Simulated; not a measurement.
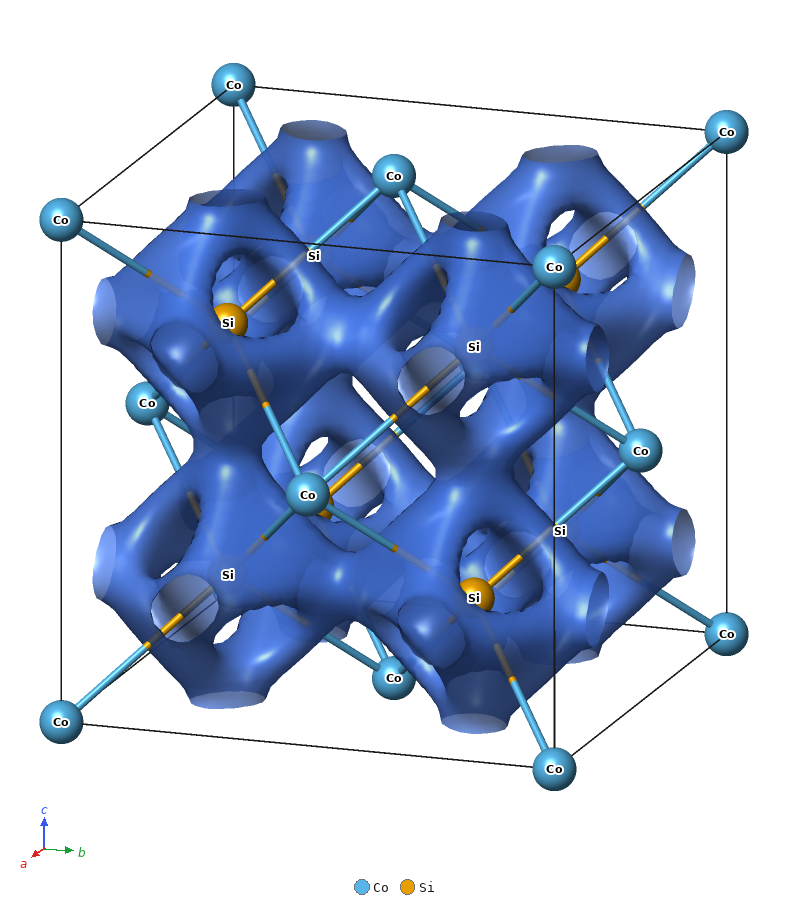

Figure 1: CoSi2. Isosurface of the electron localisation function at 0.6 (blue), seen slightly off an axis. Only the valence region is drawn (cores and ρ < 0.01 e/Å³ removed). Sticks mark near contacts.

Space group Fm-3m; computed pressure about 4 GPa in this cell; the program warned that a starting moment wasn't kept; spin-polarised, but the moments vanished.

These are results of an electronic-structure code, Kohn-Sham DFT of a periodic cell, PBE, built-in PAW, not measurements.

> Describe the localisation domains.

At this value the surface marks out one network that runs through the whole crystal, counted in one cell of 12 atoms. Regions shared between cells count once.

Values along some short contacts:
Co–Si (2.30 Å): the ELF peaks at about 0.75 in the valence shell of Si, 0.9 Å from its nucleus, and is about 0.50 at the midpoint.

Cost: a run of the PBE single point behind this (3 atoms in its input) took 8 s of wall time on one thread of Intel Xeon at 2.3 GHz, with a peak memory of 0.37 GiB. The host was shared, and the program was a development build.
